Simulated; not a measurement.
# Li2MnO2 (P1) in the unnamed code: convergence with n extra bands

Aim: find how far n extra bands must go before the results for Li2MnO2 settle, at LDA. This setting moves, with any that are tied to it; all else stays.

Program: the unnamed code. These are calculated values, not measurements. Logs are shortened: lines on timing, memory, paths and dates and some standing lists are left out, and cuts for length are marked.

### 1 The cell of the first run

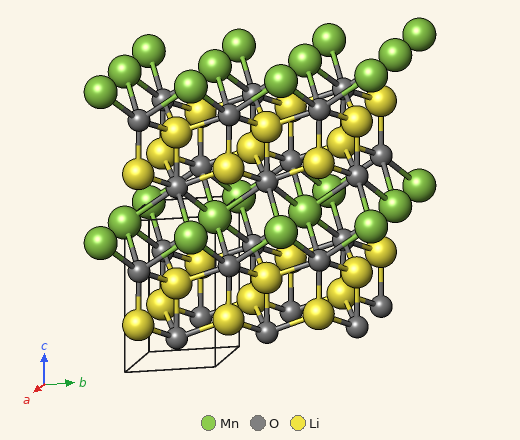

The structure, seen slightly off an axis (manganese green, oxygen grey, lithium yellow).

The cell isn't the ideal one: atoms moved at random, drawn with an rms of 0.05 Å.

### 2 With n extra bands 2

The input, input.yaml:

```yaml
crystal:
  lattice:
    - [3.195, 0.0, 0.0]
    - [-1.5975, 2.7669511651, 0.0]
    - [0.0, 0.0, 5.303]
  atoms:
    - { symbol: Mn, position: [-0.000793, -0.002575, -0.007824], spin: 4.0 }
    - { symbol: O, position: [0.655641, 0.330488, 0.74616] }
    - { symbol: O, position: [0.331149, 0.66303, 0.24863] }
    - { symbol: Li, position: [0.337689, 0.660581, 0.611126] }
    - { symbol: Li, position: [0.644073, 0.319297, 0.38958] }
hamiltonian:
  xc: lda
  pseudopotentials: { kind: paw, source: jth, xc_functional: pbe }
magnetization:
  spin_polarized: true
kpoints:
  mp_grid: { grid: [7, 7, 4] }
scf:
  occupations: { method: methfessel_paxton, width: 0.1 }
  n_extra_bands: 2
output:
  forces: true
  stress: true
  eigenvalues: true
```

Potentials or basis: JTH PAW.

On the command line:

```sh
$ dft run input.yaml --threads 2 --pin off --max-ram 5632MiB --backend cpu --events-out ev --progress --plain --runs-dir out
```

The program printed:

```text
Warning: the checks of this Mn dataset prove no rule for summing its radial tables, as where they were carried onto another mesh than they were made on, and Gregory's rule is taken, under which a leading mesh point left out moves its sums only by what lay on the interval it spanned. That does not make them correct, and they differ from Quantum ESPRESSO's on this file; a re-export a fraction of a mesh step off can move them. hamiltonian.pseudopotentials.radial_quadrature: simpson_from_first_knot sums it by `pw.x`'s rule; on a PAW file no value gives `pw.x`'s numbers. What more to know: hamiltonian.pseudopotentials.radial_quadrature, in the input reference
Warning: the checks of this O dataset prove no rule for summing its radial tables, as where they were carried onto another mesh than they were made on, and Gregory's rule is taken, under which a leading mesh point left out moves its sums only by what lay on the interval it spanned. That does not make them correct, and they differ from Quantum ESPRESSO's on this file; a re-export a fraction of a mesh step off can move them. hamiltonian.pseudopotentials.radial_quadrature: simpson_from_first_knot sums it by `pw.x`'s rule; on a PAW file no value gives `pw.x`'s numbers. What more to know: hamiltonian.pseudopotentials.radial_quadrature, in the input reference
Warning: the checks of this Li dataset prove no rule for summing its radial tables, as where they were carried onto another mesh than they were made on, and Gregory's rule is taken, under which a leading mesh point left out moves its sums only by what lay on the interval it spanned. That does not make them correct, and they differ from Quantum ESPRESSO's on this file; a re-export a fraction of a mesh step off can move them. hamiltonian.pseudopotentials.radial_quadrature: simpson_from_first_knot sums it by `pw.x`'s rule; on a PAW file no value gives `pw.x`'s numbers. What more to know: hamiltonian.pseudopotentials.radial_quadrature, in the input reference
Warning: the band count 19 (scf.n_extra_bands) hosts the net moment |M| = 4.0000 μB (N_el = 33) but caps the reachable moment at 2·n_bands − N_el = 5.0000 μB, below the 24 bands that the automatic rule leaves for it — a moment growing past the seed, or the majority channel's smearing tail, pins there with fewer empty majority states than that count leaves; raise or omit scf.n_extra_bands unless the cap is intended
Warning: RAYON_NUM_THREADS=2 ignored (pool sized by the plan → 2); use --threads N
scf.n_extra_bands = 2 over 17 filled bands (N_el = 33.0): the run solves 19 bands
Engine: dft, aarch64-unknown-linux-gnu
Pseudopotentials: kind: paw
Pseudopotential: Mn, paw, valence charge 15, recommended cutoff 1290 eV (normal), Mn.paw
Pseudopotential: O, paw, valence charge 6, recommended cutoff 1380 eV (normal), O.paw
Pseudopotential: Li, paw, valence charge 3, recommended cutoff 1170 eV (normal), Li.paw
Functional definition: SPW92
  exchange = slater_x
  correlation = pw_c
Crystal: 5 atoms, lattice volume = 46.881 Å³
Basis set: ecut = 1380 eV, 5481 PW (Γ)
Bands: 19, of which v1, the nominal top of the filled ones, is band 17 counted from 1 (16 counted from 0)
Symmetry: 1 space group operations
Space group: P1 (ITA 1), of the structure as read, at distance tolerance 3.6e-5 Å
Magnetic group: BNS 1.1 (UNI 1), of the structure as read, at distance tolerance 3.6e-5 Å
k-points: 99 of 196 (time reversal used)
Non-local potential: Mn, projectors of the file, l = 0: 2, l = 1: 2, l = 2: 2
Non-local potential: O, projectors of the file, l = 0: 2, l = 1: 2
Non-local potential: Li, projectors of the file, l = 0: 3, l = 1: 2
PAW form: soft (Blöchl's): semilocal exchange-correlation on the pseudo side does not see the compensation charge
PAW frozen core: Mn, regenerated for the run's functional, and the local potential with it (the file was generated under x = pbe(κ = 0.804, μ = 0.2195149727645171), c = pbe(β = 0.06672455060314922))
PAW frozen core: O, regenerated for the run's functional, and the local potential with it (the file was generated under x = pbe(κ = 0.804, μ = 0.2195149727645171), c = pbe(β = 0.06672455060314922))
PAW one-centre angular grid: Mn, 590 points (default); XC on 64 Gauss nodes
[... 23 lines left out ...]
SCF iter  11: F=-5357.163035 eV  HF=-5357.163035 eV  |F-HF|=2.78e-10  |Δ(HF+E_count)|=   3.42e-7  S|Δr|=    0.00e0  Δρ=5.97e-6 (↑5.97e-6 ↓4.69e-6)  dr2=3.91e-8  dr2_m=2.24e-9  M=5.000 μB ∫|m|=5.000 μB  ethr=3.03e-10  ⟨swp⟩=3.3  Hψ=15916  notcnv=0
SCF 1 converged in 11 iterations: F = -5357.163035 eV  dr2 = 3.91e-8
this state was not tested for a lower state beside it, because cold or Methfessel-Paxton smearing, or corrected tetrahedra, fill the levels in a way that the test cannot read (fill_not_monotonic; see scf.lower_state_search)
SCF converged after 11 iterations
Magnetization: 5.0000 μB (19.0000 up, 14.0000 down)
Absolute magnetization: 5.0000 μB (∫|ρ↑−ρ↓|, with the PAW one-centre terms)
Spin contamination: 0.0033 ħ² per cell (⟨S²⟩ above its minimum at these occupations)
Per-site moments (μB) at R_I (Å): [(4.144262424112437, 0.922498110205021), (0.14241995720862421, 0.7801585775650581), (0.1422401330499755, 0.7930264217245363), (0.006442095012630626, 0.7930264217245363), (0.005651072431923002, 0.7801585775650581)]
Free energy (F): -5357.163035 eV
Harris-Foulkes:  -5357.163035 eV  (|F-HF|=2.78e-10)
Internal energy: -5357.163035 eV  (E = F + TS)
E sigma→0 (E₀):  -5357.163035 eV
Fermi energy:    8.994934 eV
Step filling:    the computed levels leave a gap of 0.9040 eV = 9.0 smearing widths at the electron count; against every level under it full and every level over it empty, smearing changes F+E_penalty+E_count by +5.35e-10 meV and its σ→0 estimate by -5.12e-9 meV
--- Per-component energies (eV) ---
  E_band       = -457.770087
  E_kinetic    = 841.775719
  E_local      = -2930.737560  (includes V_loc(G=0)·N_el)
  E_nonlocal   = -206.177347
  E_hartree    = 1124.081130
  E_xc         = -292.331063
  E_vxc        = -382.836372  (∫ρ·V_xc dr)
  E_paw        = -1389.213372  (= ΣΔE_a)
  E_vpaw       = -27.956047  (= ΣTr[D̂ρ^β])
  E_aug_tail   = -0.000022  (compensation charges beyond the density's cutoff)
  E_ewald      = -2505.137852
  E_core_change = 0.577332  (= ΣΔE_core)
  E_smearing   = 0.000000  (= −TS)
  E_closure    = -0.000000  (closes the sum)
  Σ components = -5357.163035   (vs F -5357.163035, Δ=0.00e0)
--- Forces (eV/Å), atoms counted from 1 ---
  atom   1  Mn    -0.01388072    -0.01920579     0.38336275
  atom   2  O      0.11611427    -0.04690801     0.32713646
  atom   3  O     -0.07487603    -0.05074724    -0.33021613
  atom   4  Li    -0.24055206     0.01616783     0.67557184
  atom   5  Li     0.21319349     0.10069398    -1.05582124
  max |Σ_I F_I| component: 3.37e-5 eV/Å
--- Stress (GPa, compression-positive) ---
       -8.509590      -0.789242       0.115063
       -0.789242      -8.305492      -0.069274
        0.115063      -0.069274      -9.930049
  P = ⅓ Tr σ = -8.9150 GPa (-89.150 kbar)
--- Band table (eV; the first three rows and the last of 198) ---
  k-point 0 ↑: bands = ["-71.5967", "-40.7123", "-40.6985", "-40.6906", "-35.5939", "-35.2606", "-9.7308", "-9.1442", "2.1379", "4.2513", "4.2811", "5.7595", "5.9655", "6.0183", "6.5670", "6.5948", "6.7204", "8.1886", "8.3040"]
  k-point 1 ↑: bands = ["-71.5967", "-40.7123", "-40.6985", "-40.6906", "-35.5936", "-35.2609", "-9.7148", "-9.1716", "2.4566", "4.3076", "4.3260", "5.1220", "5.8283", "5.9029", "6.5605", "6.5894", "6.8186", "8.2964", "8.3994"]
  k-point 2 ↑: bands = ["-71.5967", "-40.7124", "-40.6985", "-40.6906", "-35.5932", "-35.2611", "-9.6972", "-9.2006", "2.9517", "4.3418", "4.3734", "4.4209", "5.6902", "5.7906", "6.5540", "6.5841", "6.8757", "8.3967", "8.4894"]
  k-point 98 ↓: bands = ["-66.9151", "-36.1878", "-36.1623", "-36.1530", "-35.5109", "-35.2932", "-9.0106", "-8.7067", "3.3100", "3.9475", "4.3468", "4.7717", "5.2723", "5.4039", "9.9331", "10.6886", "11.2313", "11.5453", "11.7076"]
```

It took 53 s on 2 threads of Arm Neoverse V2, shared host; peak memory 0.97 GiB.

What came out:

```
Free energy            : -5357.1630 eV
Pressure               : -8.9 GPa
Largest force          : 1.082 eV/Å
Band gap on the k mesh : 0.90 eV, indirect (least direct gap 0.96 eV)
Net moment             : 5.00 μB per cell
Absolute moment        : 5.00 μB per cell
Site moments           : Mn +4.14; O +0.14; Li +0.01 μB
```

### 3 With n extra bands 4

Edit input.yaml of step 2 so:

```diff
@@ -20,3 +20,3 @@
   occupations: { method: methfessel_paxton, width: 0.1 }
-  n_extra_bands: 2
+  n_extra_bands: 4
 output:
```

Potentials or basis: JTH PAW.

On the command line:

```sh
$ dft run input.yaml --threads 2 --pin off --max-ram 5632MiB --backend cpu --events-out ev --progress --plain --runs-dir out
```

Wall time 51 s (2 threads of Arm Neoverse V2, shared host); peak memory 1 GiB.

What came out:

- Free energy: -5357.1630 eV
- Pressure: -8.9 GPa
- Largest force: 1.082 eV/Å
- Band gap on the k mesh: 0.90 eV, indirect (least direct gap 0.96 eV)
- Net moment: 5.00 μB per cell
- Absolute moment: 5.00 μB per cell
- Site moments: Mn +4.14; O +0.14; Li +0.01 μB

### 4 With n extra bands 8

Edit input.yaml of step 3 so:

```diff
@@ -20,3 +20,3 @@
   occupations: { method: methfessel_paxton, width: 0.1 }
-  n_extra_bands: 4
+  n_extra_bands: 8
 output:
```

On the command line:

```sh
$ dft run input.yaml --threads 2 --pin off --max-ram 5632MiB --backend cpu --events-out ev --progress --plain --runs-dir out
```

It took 59 s on 2 threads of Arm Neoverse V2, shared host; peak memory 1.2 GiB.

Results (log left out):

```yaml
Free_energy: -5357.1630 eV
Pressure: -8.9 GPa
Largest_force: 1.082 eV/Å
Band_gap_on_the_k_mesh: 0.90 eV, indirect (least direct gap 0.96 eV)
Net_moment: 5.00 μB per cell
Absolute_moment: 5.00 μB per cell
Site_moments: Mn +4.14; O +0.14; Li +0.01 μB
```

### 5 With n extra bands 16

Edit input.yaml of step 4 so:

```diff
@@ -20,3 +20,3 @@
   occupations: { method: methfessel_paxton, width: 0.1 }
-  n_extra_bands: 8
+  n_extra_bands: 16
 output:
```

On the command line:

```sh
$ dft run input.yaml --threads 2 --pin off --max-ram 5632MiB --backend cpu --events-out ev --progress --plain --runs-dir out
```

Run time: 74 s. Hardware: 2 threads of Arm Neoverse V2, shared host; peak memory 1.4 GiB.

It converged, with:

```yaml
Free_energy: -5357.1630 eV
Pressure: -8.9 GPa
Largest_force: 1.082 eV/Å
Band_gap_on_the_k_mesh: 0.90 eV, indirect (least direct gap 0.96 eV)
Net_moment: 5.00 μB per cell
Absolute_moment: 5.00 μB per cell
Site_moments: Mn +4.14; O +0.14; Li +0.01 μB
```

### 6 With n extra bands 32

Edit input.yaml of step 5 so:

```diff
@@ -20,3 +20,3 @@
   occupations: { method: methfessel_paxton, width: 0.1 }
-  n_extra_bands: 16
+  n_extra_bands: 32
 output:
```

Potentials or basis: JTH PAW.

On the command line:

```sh
$ dft run input.yaml --threads 2 --pin off --max-ram 5632MiB --backend cpu --events-out ev --progress --plain --runs-dir out
```

It took 1.7 min on 2 threads of Arm Neoverse V2, shared host; peak memory 2 GiB.

Results (log left out):

- Free energy: -5357.1630 eV
- Pressure: -8.9 GPa
- Largest force: 1.082 eV/Å
- Band gap on the k mesh: 0.90 eV, indirect (least direct gap 0.96 eV)
- Net moment: 5.00 μB per cell
- Absolute moment: 5.00 μB per cell
- Site moments: Mn +4.14; O +0.14; Li +0.01 μB

### 7 Summary

```csv
n extra bands,"energy less the tightest run, at zero smearing (meV/atom)",SCF cycles,CPU time (s),peak memory (GiB)
2,0.00,11,100,0.97
4,0.00,11,98,1
8,0.00,12,110,1.2
16,0.00,11,140,1.4
32,0.00,11,200,2
```

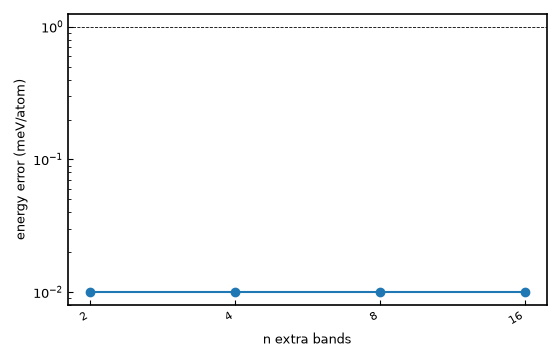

Size of the energy error against the tightest run, which is left out; errors under 0.01 meV/atom are drawn at 0.01, and the dashed line marks 1 meV/atom.

Against the tightest run, the energy stays within 1 meV/atom from 2 on. The tightest run that finished is the yardstick and may itself not be fully converged.

Caveats: odd divisions of the mesh miss points on the zone boundary, where band edges often lie, so the gap on the mesh can be too wide; a cell with one magnetic atom can't hold antiferromagnetic order, which such compounds often take.
